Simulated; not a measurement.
# Two runs on HfN

System: HfN (Fm-3m, 2 atoms in the cell).
Method of run 1: DFT PBEsol, scalar-relativistic, plane waves, PAW, no spin polarisation.

The structure derives from an entry of the Crystallography Open Database. Text and figures count atoms from 1; the logs count them from 0 in places.

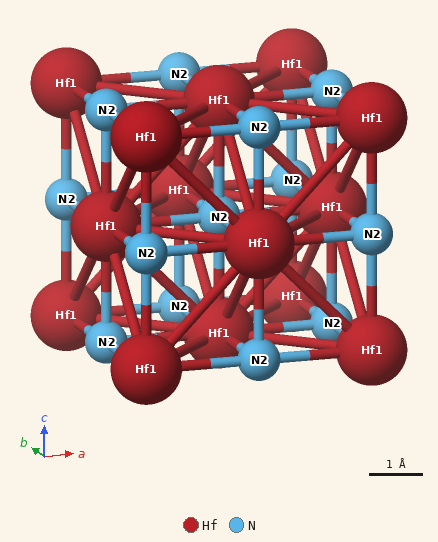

Figure 1. The structure as given in the input (ball-and-stick view of the cell 4 times as large as that of the calculation, set on its symmetry axes, seen slightly off an axis; atoms are numbered from 1 in the order of the input). An atom can appear more than once, as a periodic image.

## Input file, run 1
```yaml
crystal:
  lattice:
    - [0.0, 2.259, 2.259]
    - [2.259, 0.0, 2.259]
    - [2.259, 2.259, 0.0]
  atoms:
    - { symbol: Hf, position: [0.0, 0.0, 0.0] }
    - { symbol: "N", position: [0.5, 0.5, 0.5] }
basis:
  ecutwfc: 420
kpoints:
  mp_grid: { grid: [16, 16, 16] }
hamiltonian:
  xc: pbesol
scf:
  occupations: { method: gaussian, width: 0.1 }
output:
  forces: true
  stress: true
  eigenvalues: true
  write_density: true
  write_potential: true
  elf: true
  volumetric_format: npy
relax:
  adjacent_minimum: "off"
  f_tol: 0.005
  max_steps: 80
  cell: { stress_tol: 0.05 }
```

Command:
```bash
dft run input.yaml --threads 2 --pin off --max-ram 5120MiB --backend cpu --events-out ev --progress --plain --runs-dir out
```

Hardware: 2 threads of Arm Neoverse V2, 24 GiB of memory available, shared host.

## Output, shortened to warnings, some set-up lines, iterations and results (run 1)
```
Basis set: ecut = 420 eV, 459 PW (Γ), exchange–correlation on 48×48×48 points (8 copies of the dense FFT grid, shifted against one another)
Symmetry: 48 space group operations
k-points: 145 of 4096
Initial density: superposition of atomic densities (neutral atoms: chi_scale 0, normalization atom), corrected by the library's trained network
[...]
SCF iter   1: F=—  HF=-15980.252768 eV  |F-HF|=—  |Δ(HF+E_count)|=         —  Δρ=8.31e-3  dr2=1.40e-2  ethr=1.77e-3  ⟨swp⟩=4.9  Hψ=12100  notcnv=0
SCF iter   2: F=—  HF=-15980.248973 eV  |F-HF|=—  |Δ(HF+E_count)|=   3.79e-3  Δρ=2.35e-3  dr2=9.32e-4  ethr=4.50e-5  ⟨swp⟩=1.8  Hψ=4372  notcnv=0
SCF iter   3: F=—  HF=-15980.248758 eV  |F-HF|=—  |Δ(HF+E_count)|=   2.15e-4  Δρ=8.74e-4  dr2=1.21e-4  ethr=3.01e-6  ⟨swp⟩=2.0  Hψ=3360  notcnv=0
SCF iter   4: F=—  HF=-15980.248742 eV  |F-HF|=—  |Δ(HF+E_count)|=   1.52e-5  Δρ=3.30e-4  dr2=1.61e-5  ethr=3.89e-7  ⟨swp⟩=2.0  Hψ=5103  notcnv=0
SCF iter   5: F=—  HF=-15980.248714 eV  |F-HF|=—  |Δ(HF+E_count)|=   2.87e-5  Δρ=9.42e-5  dr2=1.31e-6  ethr=5.20e-8  ⟨swp⟩=2.3  Hψ=5193  notcnv=0
[... 34 lines ...]
SCF iter   3: F=—  HF=-15980.251161 eV  |F-HF|=—  |Δ(HF+E_count)|=  2.33e-10  Δρ=7.95e-7  dr2=1.36e-10  ethr=5.71e-12  ⟨swp⟩=2.1  Hψ=4406  notcnv=0
SCF iter   4: F=—  HF=-15980.251161 eV  |F-HF|=—  |Δ(HF+E_count)|=  1.60e-10  Δρ=2.22e-7  dr2=1.17e-11  ethr=1.00e-12  ⟨swp⟩=5.3  Hψ=16332  notcnv=0
SCF iter   5: F=-15980.251161 eV  HF=-15980.251161 eV  |F-HF|=7.28e-12  |Δ(HF+E_count)|=  1.82e-11  Δρ=1.69e-7  dr2=5.99e-12  ethr=1.00e-12  ⟨swp⟩=5.7  Hψ=13300  notcnv=0
SCF 6 converged in 5 iterations: F = -15980.251161 eV  dr2 = 5.99e-12
relax step   6: F+E_penalty+E_count = -15980.25116118 eV  Δ(F+E_penalty+E_count) = -3.165e-10 eV  max|allowed force component| = 3.077e-29 eV/Å  Δτ_max = 0.0000 Å  P = -0.002 …
basis re-selected at this cell: Δ(F+E_penalty+E_count) = -3.165e-10 eV, ΔP = -0.001 GPa vs the last step (what re-selecting the basis moved, of the pressure what is left beyond the Pulay correction that the steps carried, after the strain that the cell walked since its last selection, with what the …
SCF converged after 5 iterations
Free energy (F): -15980.251161 eV
Harris-Foulkes:  -15980.251161 eV  (|F-HF|=7.28e-12)
Internal energy: -15980.248089 eV  (E = F + TS)
E sigma→0 (E₀):  -15980.249625 eV
Entropy (-TS):   -0.003072 eV (-1.536 meV/atom)
Fermi energy:    23.968190 eV
--- Per-component energies (eV) ---
  E_band       = 186.894438
  E_kinetic    = 557.403753
  E_local      = -4693.680956  (includes V_loc(G=0)·N_el)
  E_nonlocal   = -1192.584148
  E_hartree    = 2229.736177
  E_xc         = -359.057899
  E_vxc        = -344.585222  (∫ρ·V_xc dr)
  E_paw        = -6929.700464  (= ΣΔE_a)
  E_vpaw       = 1400.868589  (= ΣTr[D̂ρ^β])
  E_aug_tail   = 0.000093  (compensation charges beyond the density's cutoff)
  E_ewald      = -5593.643835
  E_core_change = 1.279190  (= ΣΔE_core)
  E_smearing   = -0.003072  (= −TS)
  E_closure    = 0.000000  (closes the sum)
  Σ components = -15980.251161   (vs F -15980.251161, Δ=0.00e0)
--- Forces (eV/Å), atoms counted from 1 ---
  atom   1  Hf    -0.00000000     0.00000000     0.00000000
  atom   2  N      0.00000000    -0.00000000     0.00000000
  max |Σ_I F_I| component: 3.76e-29 eV/Å
--- Stress (GPa, compression-positive) ---
       -0.001648      -0.000000      -0.000000
       -0.000000      -0.001648      -0.000000
       -0.000000      -0.000000      -0.001648
  P = ⅓ Tr σ = -0.0016 GPa (-0.016 kbar)
--- Relaxed structure (4 steps of the walk, 4 accepted, 2 SCFs on fresh bases) ---
  F+E_penalty+E_count = -15980.25116118 eV   max|allowed force component| = 3.077e-29 eV/Å   (the final SCF, on the basis selected at the relaxed cell)
  cell:  # Å, volume = 22.8048 Å³
    - [-7.643058049343388e-35, 2.250775757751612, 2.250775757751612]
    - [2.250775757751612, 1.0691058840368783e-50, 2.250775757751612]
    - [2.250775757751612, 2.250775757751612, -1.528611609868677e-34]
  atoms:
    - { symbol: Hf, position: [3.885358338350427e-37, -1.0823498228101584e-36, -5.828037507499892e-37] }
[...]
```

The input of run 2 differs as follows (lines with − go, lines with + come):
```diff
-  mp_grid: { grid: [16, 16, 16] }
+  mp_grid: { grid: [24, 24, 24] }
+  dispersion: d3bjatm
+  initial_density: { chi_scale: 0.1 }
-  write_density: true
-  write_potential: true
-  elf: true
-  volumetric_format: npy
```

Predict how the results change.

The total energies belong to different models, so their difference says nothing on which is more stable or more accurate. The volume per atom goes from 11.40 to 11.22 Å³. The SCF takes 38 iterations over all geometry steps against 32. The irreducible k-points go from 145 to 413. On the same kind of shared host run 2 took about 2.9 times as long. The two runs start from different initial densities, which also moves the count.

## Output, shortened to warnings, some set-up lines, iterations and results (run 2)
```
Basis set: ecut = 420 eV, 459 PW (Γ), exchange–correlation on 48×48×48 points (8 copies of the dense FFT grid, shifted against one another)
Symmetry: 48 space group operations
k-points: 413 of 13824
Initial density: superposition of atomic densities (chi_scale 0.1, normalization cell, long waves kept (reshape's long-wave potential 0.00 eV rms))
[...]
SCF iter   1: F=—  HF=-15980.961739 eV  |F-HF|=—  |Δ(HF+E_count)|=         —  Δρ=4.64e-2  dr2=2.04e-1  ethr=3.10e-3  ⟨swp⟩=4.8  Hψ=33080  notcnv=0
SCF iter   2: F=—  HF=-15980.956401 eV  |F-HF|=—  |Δ(HF+E_count)|=   5.34e-3  Δρ=2.81e-2  dr2=7.26e-2  ethr=6.60e-4  ⟨swp⟩=1.3  Hψ=11709  notcnv=0
SCF iter   3: F=—  HF=-15980.951547 eV  |F-HF|=—  |Δ(HF+E_count)|=   4.85e-3  Δρ=4.02e-3  dr2=3.90e-3  ethr=2.34e-4  ⟨swp⟩=1.5  Hψ=8362  notcnv=0
SCF iter   4: F=—  HF=-15980.950917 eV  |F-HF|=—  |Δ(HF+E_count)|=   6.30e-4  Δρ=1.52e-3  dr2=2.91e-4  ethr=1.26e-5  ⟨swp⟩=2.1  Hψ=9715  notcnv=0
SCF iter   5: F=—  HF=-15980.950982 eV  |F-HF|=—  |Δ(HF+E_count)|=   6.52e-5  Δρ=5.43e-4  dr2=3.96e-5  ethr=9.37e-7  ⟨swp⟩=2.1  Hψ=14571  notcnv=0
[... 42 lines ...]
SCF iter   4: F=—  HF=-15980.965382 eV  |F-HF|=—  |Δ(HF+E_count)|=  5.33e-10  Δρ=3.84e-7  dr2=3.36e-11  ethr=1.19e-12  ⟨swp⟩=2.1  Hψ=14369  notcnv=0
SCF iter   5: F=—  HF=-15980.965382 eV  |F-HF|=—  |Δ(HF+E_count)|=  4.73e-11  Δρ=2.64e-7  dr2=1.39e-11  ethr=1.00e-12  ⟨swp⟩=6.1  Hψ=39871  notcnv=0
SCF iter   6: F=-15980.965382 eV  HF=-15980.965382 eV  |F-HF|=3.64e-12  |Δ(HF+E_count)|=    0.00e0  Δρ=1.11e-7  dr2=1.63e-12  ethr=1.00e-12  ⟨swp⟩=5.4  Hψ=36524  notcnv=0
SCF 7 converged in 6 iterations: F = -15980.965382 eV  dr2 = 1.63e-12
relax step   7: F+E_penalty+E_count = -15980.96538169 eV  Δ(F+E_penalty+E_count) = +1.353e-5 eV  max|allowed force component| = 5.391e-30 eV/Å  Δτ_max = 0.0000 Å  P = -0.001 …
basis re-selected at this cell: Δ(F+E_penalty+E_count) = +1.353e-5 eV, ΔP = -0.001 GPa vs the last step (what re-selecting the basis moved, of the pressure what is left beyond the Pulay correction that the steps carried, after the strain that the cell walked since its last selection, with what the …
SCF converged after 6 iterations
Free energy (F): -15980.965382 eV
Harris-Foulkes:  -15980.965382 eV  (|F-HF|=3.64e-12)
Internal energy: -15980.962580 eV  (E = F + TS)
E sigma→0 (E₀):  -15980.963981 eV
Entropy (-TS):   -0.002802 eV (-1.401 meV/atom)
Fermi energy:    24.360931 eV
--- Per-component energies (eV) ---
  E_band       = 199.669948
  E_kinetic    = 558.720994
  E_local      = -4648.636310  (includes V_loc(G=0)·N_el)
  E_nonlocal   = -1192.381274
  E_hartree    = 2213.449385
  E_xc         = -359.479450
  E_vxc        = -345.136239  (∫ρ·V_xc dr)
  E_paw        = -6930.032057  (= ΣΔE_a)
  E_vpaw       = 1400.203915  (= ΣTr[D̂ρ^β])
  E_aug_tail   = 0.000094  (compensation charges beyond the density's cutoff)
  E_ewald      = -5623.162421
  E_disp       = -0.720732  (pairwise vdW)
  E_core_change = 1.279190  (= ΣΔE_core)
  E_smearing   = -0.002802  (= −TS)
  E_closure    = -0.000000  (closes the sum)
  Σ components = -15980.965382   (vs F -15980.965382, Δ=0.00e0)
--- Forces (eV/Å), atoms counted from 1 ---
  atom   1  Hf     0.00000000     0.00000000    -0.00000000
  atom   2  N      0.00000000    -0.00000000    -0.00000000
  max |Σ_I F_I| component: 1.13e-29 eV/Å
--- Stress (GPa, compression-positive) ---
       -0.001104      -0.000000      -0.000000
       -0.000000      -0.001104       0.000000
        0.000000       0.000000      -0.001104
  P = ⅓ Tr σ = -0.0011 GPa (-0.011 kbar)
--- Relaxed structure (5 steps of the walk, 5 accepted, 2 SCFs on fresh bases) ---
  F+E_penalty+E_count = -15980.96538169 eV   max|allowed force component| = 5.391e-30 eV/Å   (the final SCF, on the basis selected at the relaxed cell)
  cell:  # Å, volume = 22.4476 Å³
    - [4.408292960334825e-33, 2.2389603925689294, 2.2389603925689294]
    - [2.2389603925689294, 3.2108805326043615e-33, 2.2389603925689294]
    - [2.2389603925689294, 2.2389603925689294, 7.388289447698604e-34]
  atoms:
    - { symbol: Hf, position: [1.3876279779469064e-36, -1.4986382161834293e-36, -2.4977303603098378e-36] }
[...]
```

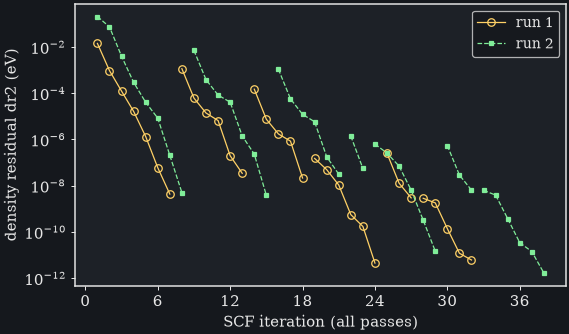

Figure 2. Convergence of the two runs: density residual dr2 against the SCF iteration. A break in a curve parts two SCF passes. Run 1 takes 32 iterations in all, and run 2 takes 38.

## The two runs side by side

| quantity | run 1 | run 2 |
| --- | --- | --- |
| outcome | converged | converged |
| free energy per atom (eV) | −7990.1256 | −7990.4827 |
| energy per atom, smearing taken to zero (eV) | −7990.1248 | −7990.4820 |
| gap on the mesh (eV) | 0.00 | 0.00 |
| pressure (GPa) | 0.00 | 0.00 |
| volume per atom (Å³) | 11.40 | 11.22 |
| largest force (eV/Å) | 0.000 | 0.000 |
| SCF iterations | 32 | 38 |
| irreducible k-points | 145 | 413 |
| wall time (shared host) | 13 s | 39 s |

For both runs: Spin–orbit coupling is left out, which matters for Hf. The cell holds an odd number of electrons but the run has no spin polarisation.
